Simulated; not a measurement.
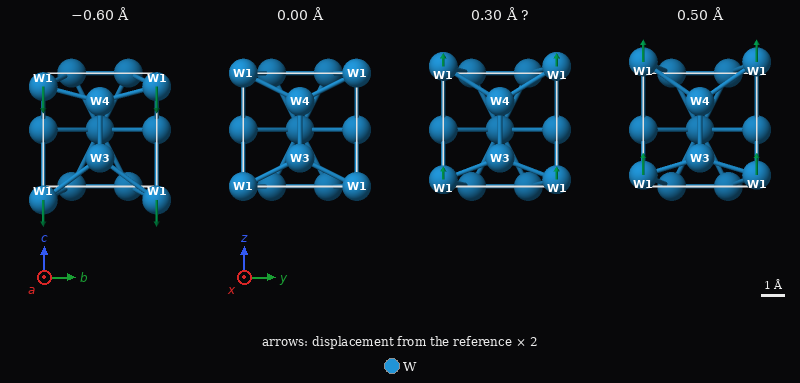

Energy scan for solid W (Pm-3n), in which a W atom (one in each cell of 8 atoms) is moved along Cartesian [0 0 1], all else fixed. A ball-and-stick model of the cell of the calculation, seen along the a axis. Green arrows: displacements from the reference.

Theory: DFT PBEsol, scalar-relativistic, plane waves, PAW. Settings: plane-wave cutoff 420 eV; k-point mesh 8 × 8 × 8; occupations gaussian; smearing width 0.15 eV; no spin polarisation. Energies (free energies at the smearing named) are counted from the relaxed crystal.

```json
{"displacement (Å)": "−0.60", "E − E(ref) (eV/cell)": "3.38"}
{"displacement (Å)": "−0.20", "E − E(ref) (eV/cell)": "0.38"}
{"displacement (Å)": "0.00", "E − E(ref) (eV/cell)": "0.00"}
{"displacement (Å)": "0.10", "E − E(ref) (eV/cell)": "0.09"}
{"displacement (Å)": "0.30", "E − E(ref) (eV/cell)": "?"}
{"displacement (Å)": "0.40", "E − E(ref) (eV/cell)": "1.49"}
{"displacement (Å)": "0.50", "E − E(ref) (eV/cell)": "2.32"}
```

**One row is withheld. What is its energy?**

A straight line between the two neighbours gives 1.02 eV/cell. A cubic through the four nearest rows (0.00, 0.10, 0.40, 0.50) gives, with Lagrange weights, (−0.2000)(0.00) + (0.5000)(0.09) + (1.0000)(1.49) + (−0.3000)(2.32) = 0.84 eV/cell. The calculation gives 0.85 eV/cell, so the cubic is 0.01 eV/cell too low and the straight line 0.17 eV/cell too high, as the curve bends upwards here.

The whole profile:

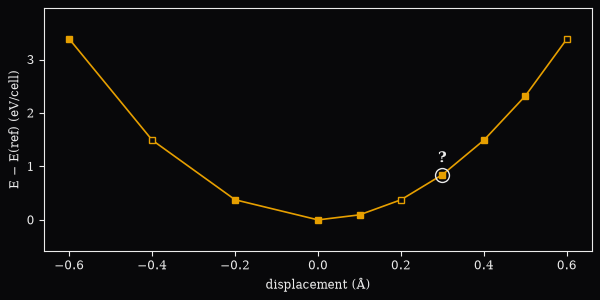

Timing: 7 of the runs behind this (PBEsol single point; inputs of 8 atoms) took 14 to 99 s of wall time each (median 69 s), on 2 threads of Intel Xeon at 2.5 GHz (Skylake/Cascade Lake). Launch command: `dft run input.yaml --threads 2 --pin off --max-ram 5120MiB --backend cpu --events-out ev --progress --plain --runs-dir out`. The hosts were shared with other jobs. The program was a development build.
